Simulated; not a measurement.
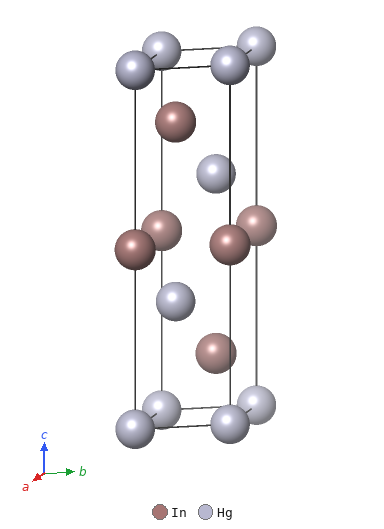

An orthographic spheres-only view of the structure, slightly off an axis. Lines trace the edges of the conventional unit cell.

InHg, space group R-3m (No. 166), a = 3.695 Å, b = 3.695 Å, c = 13.835 Å, α = 90.00°, β = 90.00°, γ = 120.00°. Starting structure: a structure as deposited in the Crystallography Open Database. Earlier steps of the study may have refined or changed the cell and positions. A calculation with the program used it as input.

This one geometry was computed with an electronic-structure code (DFT, plane waves, PAW) at four levels of theory: PBEsol, r2SCAN, PBE and PBE with spin-orbit coupling.

Which level gives the highest pressure at this volume, and what does that say about its equilibrium volume?

Highest: PBE (0.0 GPa), which points to the largest equilibrium volume. Lowest, with the smallest volume: PBEsol (-3.3 GPa). Levels within 0.5 GPa of each other can't be told apart.

How does the band gap change with the level of theory?

All levels give a metal.

Collect the results in a table.

| level | cutoff (eV) | k-mesh of the run's cell | gap (eV) | pressure (GPa) |
| --- | --- | --- | --- | --- |
| PBEsol | 420 | 12×12×12 | metal | -3.3 |
| r2SCAN | 500 | 12×12×12 | metal | -1.9 |
| PBE | 420 | 12×12×12 | metal | 0.0 |
| PBE with spin-orbit coupling | 420 | 12×12×12 | metal | -0.6 |

Gaps are taken on the k-mesh, the band path or extra points of each run.

Wall times with 2 atoms in the input: PBE single point, 35 s; PBEsol single point, 36 s; r2SCAN single point, 70 s; PBE single point with spin-orbit coupling, 94 s. They ran on one thread of Arm Neoverse V2. The times give a sense of scale, and aren't a controlled comparison. The hosts were shared, so the times are rough. The program was a development build.
